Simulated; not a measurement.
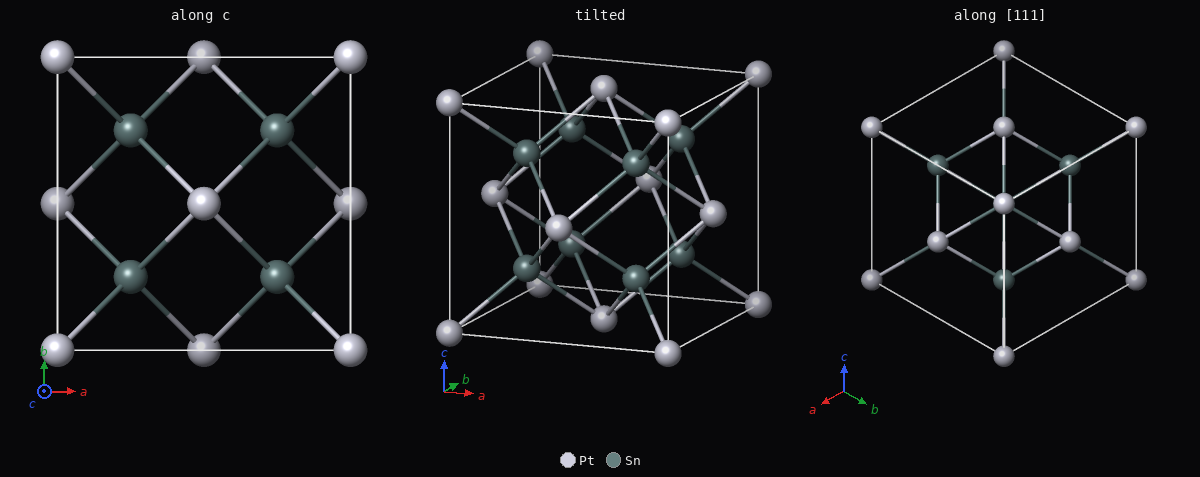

A ball-and-stick picture of a crystal structure, seen along the c axis, slightly off an axis and along [111]. The conventional unit cell is drawn as a box.

The bonds drawn are Pt–Sn up to 3.18 Å (cut-off distances).

### Formula?

Sn2Pt. The cell holds 8 Sn, 4 Pt, counting shared atoms by their share.

### Give the crystal system and centring.

Face-centred cubic.

### Name the structure type.

Fluorite (CaF₂ type).

### What is Sn bonded to?

Four Pt in a tetrahedral arrangement.

Origin of the cell: a structure as deposited in the Crystallography Open Database, scaled to 100.6 % of the listed volume. The geometry was optimised with the program, DFT, PAW plane waves, PBE.

Timing: the run behind this (3 atoms in its input) took 18 s of wall time on 2 threads of Arm Neoverse V2. The host was shared, and the program was a development build.
